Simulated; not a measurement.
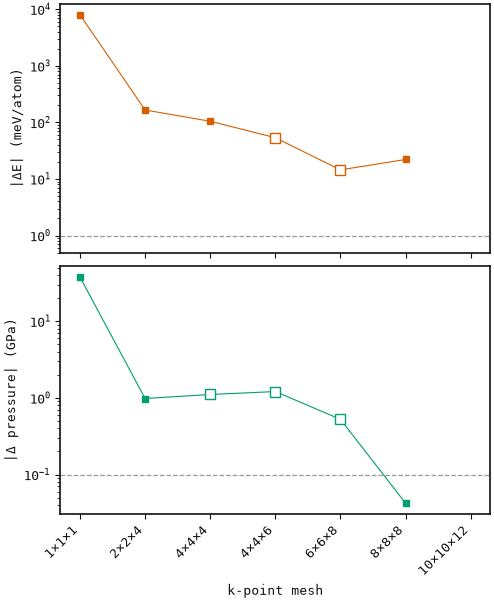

One cell, run at 7 values of the k-point mesh.
The run: Sn (P-1, 1 atom in the cell), by DFT PBEsol, scalar-relativistic, plane waves, PAW; cutoff 420 eV, Gaussian smearing of 0.1 eV.
ΔE is the free energy less its value at the densest setting, 10×10×12.
Dashed lines or grey bands mark the tolerance: 1 meV/atom and 0.1 GPa.
On logarithmic panels, open markers lie below the reference value and filled ones above.

**What is enough for the free energy to 1 meV/atom?**

The free energy at the last setting but one, 8×8×8, is still more than 1 meV/atom from the densest setting's value, so the scan doesn't show it converged. It is off by 8000 meV/atom at 1×1×1, 54 meV/atom at 4×4×6 and 22 meV/atom at 8×8×8. The system is metallic at this level, and the Fermi surface makes the k-point sum converge slowly and unevenly.

**And the pressure, to 0.1 GPa?**

The pressure is within 0.1 GPa of the densest setting's value from 8×8×8 on. That rests on a single mesh and may be a chance crossing. It is off by 38 GPa at 1×1×1, 1.1 GPa at 4×4×4 and 0.53 GPa at 6×6×8.

Run times: 7 timed runs behind this (PBEsol single point) took 0.59 to 12 s of wall time each (median 1.4 s), on one thread of Intel Xeon Platinum 8259CL (Skylake/Cascade Lake). The hosts were shared with other jobs. The program was a development build.
